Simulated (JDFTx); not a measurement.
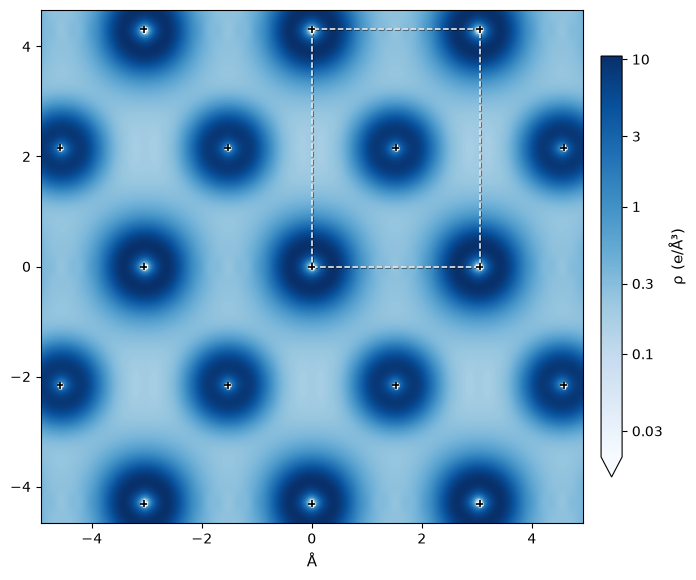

The valence charge density (pseudo) on a plane through atoms (crosses mark nuclei in the plane).

Computed with Kohn-Sham DFT of a periodic cell, PBE, PseudoDojo-SR-PBE-0.5-standard (JDFTx 1.7.0 (patched build)).

Candidates:
A. ZrSe$_{2}$, a = 3.87 Å, b = 3.87 Å, c = 6.31 Å, α = 90.00°, β = 90.00°, γ = 120.00°. Space group P-3m1; not relaxed (largest force 0.3 eV/Å); computed pressure about −2 GPa in this cell.
B. TiRh, a = 3.05 Å, b = 3.05 Å, c = 3.05 Å, α = 90.00°, β = 90.00°, γ = 90.00°. Space group Pm-3m; a structure from a database of computed crystals, not necessarily the ambient phase; computed pressure about 12 GPa in this cell.

Which system is this?

Candidate B: TiRh on the (011̄) plane of the conventional cell, which holds Rh and Ti. Ti–Rh (2.64 Å): ρ is about 0.33 e/Å³ halfway.

Of two timed runs behind this (PBE equation of state; inputs of 2 to 3 atoms), the shorter took 75 s of wall time and the longer 5.3 min, on one thread of Arm Neoverse V2 or Intel Xeon Platinum 8488C (Sapphire Rapids). The hosts were shared with other jobs, which can slow a run.
